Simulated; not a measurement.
Consider MoSe2.

```
CELL_PARAMETERS angstrom
1.61382 2.79522 0.00000
0.00000 0.00000 -12.35029
-3.22764 0.00000 0.00000
ATOMIC_POSITIONS crystal
Mo 0.33333 0.75014 0.84082
Mo 0.66667 0.24986 0.15918
Se 0.66667 0.61488 0.50838
Se 0.33333 0.11461 0.49179
Se 0.66667 0.88539 0.50821
Se 0.33333 0.38512 0.49162
```

Space group P2₁/m (the run itself found P-1); a point of a scan over the structure, not its minimum; a structure from a database of computed crystals, not necessarily the ambient phase; changed on purpose from its base cell (mode 4 frozen in at -0.565 Å, strain +e along z and -e/2 along x and y +0.0000); not relaxed (largest force 0.4 eV/Å); computed without spin polarisation; PAW files of the earlier set (soft_1).

Method: DFT PBEsol+D3(BJ), scalar-relativistic, plane waves, PAW.

Q: What can the converged valence pseudo-density and electron localisation function tell about the bonding?

A: Mo–Se (2.50 Å): the density is about 0.55 e/Å³ at the midpoint; the ELF is about 0.50 at the midpoint.

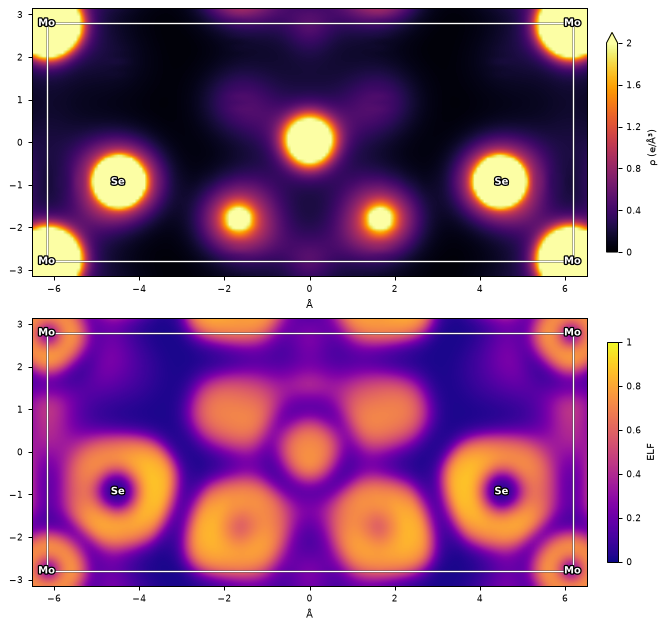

Computed valence pseudo-density and electron localisation function on the (101) plane of the conventional cell, in this order. Atoms just off the plane (Mo, 0.6 Å away and Se, 0.6 Å away) can leave unmarked features too.

Cost: the PBEsol+D3(BJ) single point behind this (6 atoms in its input) needed 76 s of wall time on 2 threads of Arm Neoverse N1, with a peak memory of 0.87 GiB. Command: `dft run input.yaml --threads 2 --pin off --max-ram 4096MiB --backend cpu --events-out ev --progress --plain --runs-dir out`. The host was shared with other jobs. The program was a development build.
